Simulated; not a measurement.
Geometry relaxation, with input and output: W₄HS₈ (part 1 of 3)

System: W₄HS₈ (slab, 13 atoms in the cell).
Method: DFT PBE+D3(BJ), scalar-relativistic, plane waves, PAW, spin-polarised.

The structure derives from an entry of the Crystallography Open Database. The input holds or restrains some coordinates. It belongs to a series of runs on one base structure; here: 1 H a cell, anchor, over a top S site.

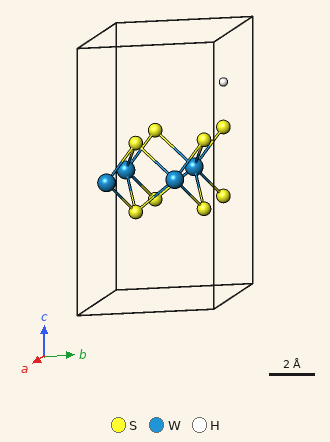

Fig. 1: The structure as given in the input (ball-and-stick view of the cell of the calculation, with the vacuum cut short, seen slightly off an axis). An atom can appear more than once, as a periodic image.

**Input**
```yaml
crystal:
  lattice:
    - [6.3144062686, 0.0, 0.0]
    - [-3.1572031343, 5.4684362384, 0.0]
    - [0.0, 0.0, 21.1452666289]
  atoms:
    - { symbol: S, position: [0.6666666667, 0.3333333333, 0.3783352624] }
    - { symbol: S, position: [0.6666666667, 0.8333333333, 0.3783352624] }
    - { symbol: S, position: [0.1666666667, 0.3333333333, 0.3783352624] }
    - { symbol: S, position: [0.1666666667, 0.8333333333, 0.3783352624] }
    - { symbol: W, position: [0.3333333333, 0.1666666667, 0.4529163429] }
    - { symbol: W, position: [0.3333333333, 0.6666666667, 0.4529163429] }
    - { symbol: W, position: [0.8333333333, 0.1666666667, 0.4529163429] }
    - { symbol: W, position: [0.8333333333, 0.6666666667, 0.4529163429] }
    - { symbol: S, position: [0.6666666667, 0.3333333333, 0.5274966646] }
    - { symbol: S, position: [0.6666666667, 0.8333333333, 0.5274966646] }
    - { symbol: S, position: [0.1666666667, 0.3333333333, 0.5274966646] }
    - { symbol: S, position: [0.1666666667, 0.8333333333, 0.5274966646] }
    - { symbol: H, position: [0.1666666667, 0.8333333333, 0.6249179947], spin: 1.0 }
basis:
  ecutwfc: 420
kpoints:
  mp_grid: { grid: [3, 3, 1] }
hamiltonian:
  xc: pbe
  dispersion: d3bj
scf:
  occupations: { method: gaussian, width: 0.05 }
output:
  forces: true
  eigenvalues: true
  populations: true
  write_density: true
  write_potential: true
  elf: true
  volumetric_format: npy
magnetization:
  spin_polarized: true
relax:
  adjacent_minimum: "off"
  f_tol: 0.04
  max_steps: 100
  constraints: [{ sites: [0, 1, 2, 3] }]
efield:
  axis: 3
  dipole_correction: true
  ramp_width: 0.04
```

Run on 4 threads of AMD EPYC (Zen 5), 64 GiB of memory available, shared host.

Run as:
```bash
dft run input.yaml --threads 4 --pin off --max-ram 10240MiB --backend cpu --events-out ev --progress --plain --runs-dir out
```

**Log**
```
Engine: dft, x86_64-unknown-linux-gnu
Pseudopotentials: kind: paw
Pseudopotential: S, paw, valence charge 6, recommended cutoff 420 eV (normal), S.paw
Pseudopotential: W, paw, valence charge 14, recommended cutoff 420 eV (normal), W.paw
Pseudopotential: H, paw, valence charge 1, recommended cutoff 420 eV (normal), H.paw
Functional definition: PBE
  parameter kappa = 0.804
  parameter beta = 0.06672455060314922
  exchange = pbe_x(kappa = kappa, mu = beta*pi^2/3)
  correlation = pbe_c(beta = beta)
Crystal: 13 atoms, lattice volume = 730.145 Å³
Basis set: ecut = 420 eV, 14291 PW (Γ), exchange–correlation on 90×90×288 points (8 copies of the dense FFT grid, shifted against one another)
Bands: 66, of which v1, the nominal top of the filled ones, is band 53 counted from 1 (52 counted from 0)
Symmetry: 6 space group operations
k-points: 3 of 9 (time reversal used)
Non-local potential: S, projectors of the file, l = 0: 2, l = 1: 2, l = 2: 2
Non-local potential: W, projectors of the file, l = 0: 3, l = 1: 2, l = 2: 2, l = 3: 1
Non-local potential: H, projectors of the file, l = 0: 2, l = 1: 1
PAW form: soft (Blöchl's): semilocal exchange-correlation on the pseudo side does not see the compensation charge
PAW one-centre angular grid: S, 110 points (default); XC on 64 Gauss nodes
PAW one-centre angular grid: W, 590 points (default); XC on 64 Gauss nodes
PAW one-centre angular grid: H, 110 points (default); XC on 64 Gauss nodes
Starting moments: Σ|m| = 1 μB on 1 of 13 sites
Initial wavefunctions: pseudopotential atomic-orbital guess
Functional: x = pbe(κ = 0.804, μ = 0.2195149727645171), c = pbe(β = 0.06672455060314922)
SCF iter   1: F=—  HF=-48784.580000 eV  |F-HF|=—  |Δ(HF+E_count)|=         —  Δρ=1.29e-2 (↑1.28e-2 ↓1.29e-2)  dr2=5.31e0  dr2_m=8.85e-3  M=1.000 μB ∫|m|=1.024 μB  β_m=0.30  ethr=3.10e-3  p=-0.000 e·Å  D=-1.50e-7 V/Å  ΔV_dip=0.00 eV  dr2_dipole=2.41e-5  V_vac-E_F(+/−)=5.44/5.44 eV  ⟨swp⟩=10.0  Hψ=1901  notcnv=0
efield: sawtooth ramp at fractional position 0.9816 (placed from the atoms, in the widest stretch of the axis that holds none; the zero of the levels goes with the place), width 0.0400; the density the first Hamiltonian is built on has a dipole p = -0.000 e·Å; the dipole correction subtracts the counter field D = -1.50e-7 V/Å, which shifts the + side's vacuum level by +0.00 eV against the − side's; the planar-averaged density in the ramp window peaks in size at 1.5e-6 e/Å³
preconditioner: auto → Resta (q_TF=auto, 1.975 Å⁻¹)  ε∞=2.8  [insulator: Δε(μ)=1.068 eV  Ē_g=8.760 eV  σ=0.050 eV  W_gap=1.00  n_scr=78 (ndim 8)  ℏωp=11.7 eV  f_vac=0.655  D(μ)=0.00/eV (n_scr^D=0)  ε∞_Penn≈2.8  vacuum switching on, ρ_ref=5.6e-3 e/Å³]
spin=Collinear: Resta preconditioning applied to the charge; magnetization (m = ρ↑ − ρ↓) channel mixes plain (no charge-response kernel on spin).
SCF iter   2: F=—  HF=-48783.475489 eV  |F-HF|=—  |Δ(HF+E_count)|=    1.10e0  Δρ=7.77e-3 (↑7.67e-3 ↓7.77e-3)  dr2=1.91e0  dr2_m=5.35e-3  M=1.000 μB ∫|m|=1.030 μB  β_m=0.30  ethr=3.10e-3  p=-0.002 e·Å  D=-3.97e-4 V/Å  ΔV_dip=0.01 eV  dr2_dipole=4.88e-4  V_vac-E_F(+/−)=5.29/5.28 eV  ⟨swp⟩=2.7  Hψ=674  notcnv=0  defer=38  κ⁻¹=1.0e0(r=1)
SCF iter   3: F=—  HF=-48783.069757 eV  |F-HF|=—  |Δ(HF+E_count)|=   4.06e-1  Δρ=4.07e-3 (↑3.95e-3 ↓4.07e-3)  dr2=3.53e-1  dr2_m=3.70e-3  M=1.000 μB ∫|m|=1.031 μB  β_m=0.30  ethr=1.82e-3  p=-0.018 e·Å  D=-4.42e-3 V/Å  ΔV_dip=0.09 eV  dr2_dipole=3.03e-4  V_vac-E_F(+/−)=5.00/4.91 eV  ⟨swp⟩=2.2  Hψ=549  notcnv=0  defer=38  κ⁻¹=2.0e-1(r=2)
SCF iter   4: F=—  HF=-48783.034680 eV  |F-HF|=—  |Δ(HF+E_count)|=   3.51e-2  Δρ=1.89e-3 (↑1.76e-3 ↓1.89e-3)  dr2=5.44e-2  dr2_m=2.75e-3  M=1.000 μB ∫|m|=1.033 μB  β_m=0.30  ethr=3.36e-4  p=-0.035 e·Å  D=-8.71e-3 V/Å  ΔV_dip=0.18 eV  dr2_dipole=2.58e-4  V_vac-E_F(+/−)=4.83/4.65 eV  ⟨swp⟩=2.7  Hψ=638  notcnv=0  defer=38  κ⁻¹=4.4e-3(r=3)
SCF iter   5: F=—  HF=-48783.040213 eV  |F-HF|=—  |Δ(HF+E_count)|=   5.53e-3  Δρ=6.34e-4 (↑6.34e-4 ↓5.52e-4)  dr2=2.54e-3  dr2_m=1.98e-3  M=1.000 μB ∫|m|=1.035 μB  β_m=0.30  ethr=5.18e-5  p=-0.059 e·Å  D=-1.46e-2 V/Å  ΔV_dip=0.31 eV  dr2_dipole=5.34e-5  V_vac-E_F(+/−)=4.81/4.50 eV  ⟨swp⟩=2.0  Hψ=565  notcnv=0  defer=38  κ⁻¹=3.6e-4(r=4)
SCF iter   6: F=—  HF=-48783.042769 eV  |F-HF|=—  |Δ(HF+E_count)|=   2.56e-3  Δρ=4.88e-4 (↑4.88e-4 ↓4.50e-4)  dr2=7.35e-4  dr2_m=1.22e-3  M=1.000 μB ∫|m|=1.037 μB  β_m=0.30  ethr=2.42e-6  p=-0.058 e·Å  D=-1.43e-2 V/Å  ΔV_dip=0.30 eV  dr2_dipole=2.24e-5  V_vac-E_F(+/−)=4.80/4.50 eV  ⟨swp⟩=2.5  Hψ=633  notcnv=0  defer=38  κ⁻¹=1.0e-4(r=5)
SCF iter   7: F=—  HF=-48783.044713 eV  |F-HF|=—  |Δ(HF+E_count)|=   1.94e-3  Δρ=3.52e-4 (↑3.42e-4 ↓3.52e-4)  dr2=2.82e-4  dr2_m=7.32e-4  M=1.000 μB ∫|m|=1.039 μB  β_m=0.30  ethr=7.00e-7  p=-0.061 e·Å  D=-1.51e-2 V/Å  ΔV_dip=0.32 eV  dr2_dipole=1.03e-5  V_vac-E_F(+/−)=4.80/4.48 eV  ⟨swp⟩=2.5  Hψ=575  notcnv=0  defer=38  κ⁻¹=1.4e-5(r=6)
SCF iter   8: F=—  HF=-48783.045769 eV  |F-HF|=—  |Δ(HF+E_count)|=   1.06e-3  Δρ=2.68e-4 (↑2.48e-4 ↓2.68e-4)  dr2=6.69e-5  dr2_m=4.35e-4  M=1.000 μB ∫|m|=1.040 μB  β_m=0.30  ethr=2.69e-7  p=-0.064 e·Å  D=-1.60e-2 V/Å  ΔV_dip=0.34 eV  dr2_dipole=3.14e-6  V_vac-E_F(+/−)=4.81/4.47 eV  ⟨swp⟩=3.2  Hψ=646  notcnv=0  defer=38  κ⁻¹=6.8e-6(r=7)
SCF iter   9: F=—  HF=-48783.046288 eV  |F-HF|=—  |Δ(HF+E_count)|=   5.19e-4  Δρ=2.07e-4 (↑1.94e-4 ↓2.07e-4)  dr2=1.58e-5  dr2_m=2.67e-4  M=1.000 μB ∫|m|=1.041 μB  β_m=1.20  ethr=3.81e-8  p=-0.066 e·Å  D=-1.64e-2 V/Å  ΔV_dip=0.35 eV  dr2_dipole=9.55e-7  V_vac-E_F(+/−)=4.81/4.46 eV  ⟨swp⟩=25.5  Hψ=4513  notcnv=0
Mixer restart at iter 9: flushing history
spin-set hold released at iteration 9 (site moments contracting): the magnetisation degrees of freedom join the quasi-Newton model from the next iteration; the mixer history was flushed
SCF iter  10: F=—  HF=-48783.047065 eV  |F-HF|=—  |Δ(HF+E_count)|=   7.77e-4  Δρ=6.11e-5 (↑2.40e-5 ↓6.11e-5)  dr2=9.90e-5  dr2_m=6.07e-6  M=1.000 μB ∫|m|=1.045 μB  β_m=0.33  ethr=1.51e-8  p=-0.067 e·Å  D=-1.65e-2 V/Å  ΔV_dip=0.35 eV  dr2_dipole=1.15e-5  V_vac-E_F(+/−)=4.82/4.47 eV  ⟨swp⟩=19.8  Hψ=4843  notcnv=0
density mixer auto → msr1: gapped (density of states about μ 0.16 of a free-electron gas's, 78 screened modes)
iter 11 did not close the SCF: its close was put off for a magnetic moment that had not settled (scf_convergence_deferred on its scf_iter line)
SCF iter  11: F=-48783.047067 eV  HF=-48783.047068 eV  |F-HF|=4.92e-7  |Δ(HF+E_count)|=   2.78e-6  Δρ=4.12e-5 (↑2.48e-5 ↓4.12e-5)  dr2=3.73e-5  dr2_m=4.00e-6  M=1.000 μB ∫|m|=1.045 μB  β_m=0.57  ethr=1.51e-8  p=-0.068 e·Å  D=-1.69e-2 V/Å  ΔV_dip=0.36 eV  dr2_dipole=1.16e-6  V_vac-E_F(+/−)=4.82/4.46 eV  ⟨swp⟩=13.2  Hψ=3728  notcnv=0
iter 12 did not close the SCF: its close was put off for a magnetic moment that had not settled (scf_convergence_deferred on its scf_iter line)
SCF iter  12: F=-48783.047045 eV  HF=-48783.047086 eV  |F-HF|=4.03e-5  |Δ(HF+E_count)|=   1.79e-5  Δρ=1.92e-5 (↑1.92e-5 ↓1.44e-5)  dr2=3.56e-5  dr2_m=4.44e-7  M=1.000 μB ∫|m|=1.045 μB  β_m=0.49  ethr=1.51e-8  p=-0.069 e·Å  D=-1.72e-2 V/Å  ΔV_dip=0.36 eV  dr2_dipole=9.75e-6  V_vac-E_F(+/−)=4.83/4.46 eV  ⟨swp⟩=14.3  Hψ=3955  notcnv=0
SCF iter  13: F=-48783.047083 eV  HF=-48783.047083 eV  |F-HF|=2.05e-7  |Δ(HF+E_count)|=   2.60e-6  Δρ=1.24e-5 (↑1.24e-5 ↓5.70e-6)  dr2=1.97e-6  dr2_m=2.73e-7  M=1.000 μB ∫|m|=1.045 μB  ethr=1.51e-8  p=-0.070 e·Å  D=-1.75e-2 V/Å  ΔV_dip=0.37 eV  dr2_dipole=8.09e-8  V_vac-E_F(+/−)=4.83/4.46 eV  ⟨swp⟩=13.5  Hψ=3672  notcnv=0
SCF 1 converged in 13 iterations: F = -48783.047083 eV  dr2 = 1.97e-6
  greatest PAW one-centre occupation: 1.000 electrons in one spin orbital (limit 2), on the W atom at site 7 (counted from 0), in its partial waves of l = 0
relax step   1: F+E_penalty+E_count = -48783.04708296 eV  Δ(F+E_penalty+E_count) = +0.000e0 eV  max|allowed force component| = 1.010e-1 eV/Å  Δτ_max = 0.0000 Å  (13 SCF iters, dr2 threshold 4.00e-5 eV, accepted)
Initial density: handed on by an earlier stage of this run
Starting moments: Σ|m| = 1 μB on 1 of 13 sites; this step starts from the density that it was given
Initial wavefunctions: those handed on with the density
iter 1 solved again at ethr=2.36e-7 eV; its pass at ethr=3.10e-3 eV (dr2=2.48e-4 eV) is discarded
SCF iter   1: F=—  HF=-48783.048220 eV  |F-HF|=—  |Δ(HF+E_count)|=         —  Δρ=1.15e-4 (↑1.08e-4 ↓1.15e-4)  dr2=3.13e-4  dr2_m=1.64e-5  M=1.000 μB ∫|m|=1.045 μB  β_m=1.20  ethr=2.36e-7  p=-0.070 e·Å  D=-1.75e-2 V/Å  ΔV_dip=0.37 eV  dr2_dipole=1.17e-7  V_vac-E_F(+/−)=4.82/4.45 eV  ⟨swp⟩=3.0  Hψ=1289  notcnv=0  defer=36
efield: sawtooth ramp at fractional position 0.9816 (handed on by an earlier solve), width 0.0400; the density the first Hamiltonian is built on has a dipole p = -0.070 e·Å; the dipole correction subtracts the counter field D = -1.75e-2 V/Å, which shifts the + side's vacuum level by +0.37 eV against the − side's; the planar-averaged density in the ramp window peaks in size at 1.3e-6 e/Å³
preconditioner: auto → Resta (q_TF=auto, 1.975 Å⁻¹)  ε∞=2.9  [insulator: Δε(μ)=0.852 eV  Ē_g=8.414 eV  σ=0.050 eV  W_gap=1.00  n_scr=78 (ndim 8)  ℏωp=11.7 eV  f_vac=0.663  D(μ)=0.00/eV (n_scr^D=0)  ε∞_Penn≈2.9  vacuum switching on, ρ_ref=5.1e-3 e/Å³]
spin=Collinear: Resta preconditioning applied to the charge; magnetization (m = ρ↑ − ρ↓) channel mixes plain (no charge-response kernel on spin).
SCF iter   2: F=—  HF=-48783.048237 eV  |F-HF|=—  |Δ(HF+E_count)|=   1.61e-5  Δρ=6.83e-5 (↑6.82e-5 ↓6.83e-5)  dr2=1.12e-4  dr2_m=2.48e-7  M=1.000 μB ∫|m|=1.046 μB  β_m=1.20  ethr=2.36e-7  p=-0.070 e·Å  D=-1.75e-2 V/Å  ΔV_dip=0.37 eV  dr2_dipole=1.51e-8  V_vac-E_F(+/−)=4.82/4.45 eV  ⟨swp⟩=2.0  Hψ=524  notcnv=0  defer=36  κ⁻¹=1.0e0(r=1)
density mixer auto → broyden: gapped, where msr1 would fit the directions that read negative (density of states about μ 0.16 of a free-electron gas's, 78 screened modes)
SCF iter   3: F=—  HF=-48783.048224 eV  |F-HF|=—  |Δ(HF+E_count)|=   1.26e-5  Δρ=3.21e-5 (↑3.12e-5 ↓3.21e-5)  dr2=1.74e-5  dr2_m=1.05e-7  M=1.000 μB ∫|m|=1.046 μB  β_m=1.20  ethr=1.07e-7  p=-0.071 e·Å  D=-1.75e-2 V/Å  ΔV_dip=0.37 eV  dr2_dipole=1.18e-7  V_vac-E_F(+/−)=4.82/4.45 eV  ⟨swp⟩=2.0  Hψ=544  notcnv=0  defer=36  κ⁻¹=1.4e-1(r=2)
SCF iter   4: F=—  HF=-48783.048229 eV  |F-HF|=—  |Δ(HF+E_count)|=   5.12e-6  Δρ=1.51e-5 (↑1.51e-5 ↓1.51e-5)  dr2=4.07e-6  dr2_m=1.11e-8  M=1.000 μB ∫|m|=1.046 μB  β_m=1.20  ethr=1.66e-8  p=-0.071 e·Å  D=-1.75e-2 V/Å  ΔV_dip=0.37 eV  dr2_dipole=1.03e-8  V_vac-E_F(+/−)=4.82/4.45 eV  ⟨swp⟩=2.2  Hψ=558  notcnv=0  defer=36  κ⁻¹=3.0e-2(r=3)
SCF iter   5: F=—  HF=-48783.048230 eV  |F-HF|=—  |Δ(HF+E_count)|=   1.38e-6  Δρ=6.36e-6 (↑6.36e-6 ↓6.35e-6)  dr2=7.72e-7  dr2_m=1.86e-9  M=1.000 μB ∫|m|=1.046 μB  β_m=1.20  ethr=3.88e-9  p=-0.071 e·Å  D=-1.75e-2 V/Å  ΔV_dip=0.37 eV  dr2_dipole=3.71e-9  V_vac-E_F(+/−)=4.82/4.45 eV  ⟨swp⟩=2.2  Hψ=602  notcnv=0  defer=36  κ⁻¹=6.8e-3(r=4)
SCF iter   6: F=—  HF=-48783.048231 eV  |F-HF|=—  |Δ(HF+E_count)|=   3.20e-7  Δρ=2.30e-6 (↑2.26e-6 ↓2.30e-6)  dr2=1.02e-7  dr2_m=8.44e-10  M=1.000 μB ∫|m|=1.046 μB  β_m=1.20  ethr=7.35e-10  p=-0.071 e·Å  D=-1.75e-2 V/Å  ΔV_dip=0.37 eV  dr2_dipole=1.11e-9  V_vac-E_F(+/−)=4.82/4.45 eV  ⟨swp⟩=2.2  Hψ=570  notcnv=0  defer=36  κ⁻¹=9.3e-4(r=5)
SCF iter   7: F=-48783.048231 eV  HF=-48783.048231 eV  |F-HF|=1.52e-8  |Δ(HF+E_count)|=   4.62e-8  Δρ=1.02e-6 (↑1.02e-6 ↓1.02e-6)  dr2=1.94e-8  dr2_m=1.99e-10  M=1.000 μB ∫|m|=1.046 μB  ethr=9.52e-11  p=-0.071 e·Å  D=-1.75e-2 V/Å  ΔV_dip=0.37 eV  dr2_dipole=9.59e-11  V_vac-E_F(+/−)=4.82/4.45 eV  ⟨swp⟩=17.0  Hψ=3233  notcnv=0
SCF 2 converged in 7 iterations: F = -48783.048231 eV  dr2 = 1.94e-8
relax step   2: F+E_penalty+E_count = -48783.04823085 eV  Δ(F+E_penalty+E_count) = -1.148e-3 eV  max|allowed force component| = 2.993e-2 eV/Å  Δτ_max = 0.0140 Å  (7 SCF iters, accepted)
[... from here on the SCF iterations and repeated set-up lines of each step are left out, up to the last step ...]
SCF 3 converged in 8 iterations: F = -48783.050831 eV  dr2 = 2.33e-8
relax step   3: F+E_penalty+E_count = -48783.05083132 eV  Δ(F+E_penalty+E_count) = -2.600e-3 eV  max|allowed force component| = 9.147e-2 eV/Å  Δτ_max = 0.0628 Å  (8 SCF iters, accepted)
SCF 4 converged in 9 iterations: F = -48783.060305 eV  dr2 = 1.90e-8
relax step   4: F+E_penalty+E_count = -48783.06030454 eV  Δ(F+E_penalty+E_count) = -9.473e-3 eV  max|allowed force component| = 1.543e-1 eV/Å  Δτ_max = 0.1203 Å  (9 SCF iters, accepted)
SCF 5 converged in 8 iterations: F = -48783.078584 eV  dr2 = 4.44e-7
relax step   5: F+E_penalty+E_count = -48783.07858384 eV  Δ(F+E_penalty+E_count) = -1.828e-2 eV  max|allowed force component| = 4.975e-1 eV/Å  Δτ_max = 0.0687 Å  (8 SCF iters, dr2 threshold 2.38e-5 eV, accepted)
SCF 6 converged in 7 iterations: F = -48783.199288 eV  dr2 = 5.24e-6
```

Timing: the PBE+D3(BJ) relaxation behind this (13 atoms in its input) took 35 s on 4 threads of AMD EPYC 9R45 (Zen 5). The machine was shared, so the time is rough. The program was a development build.
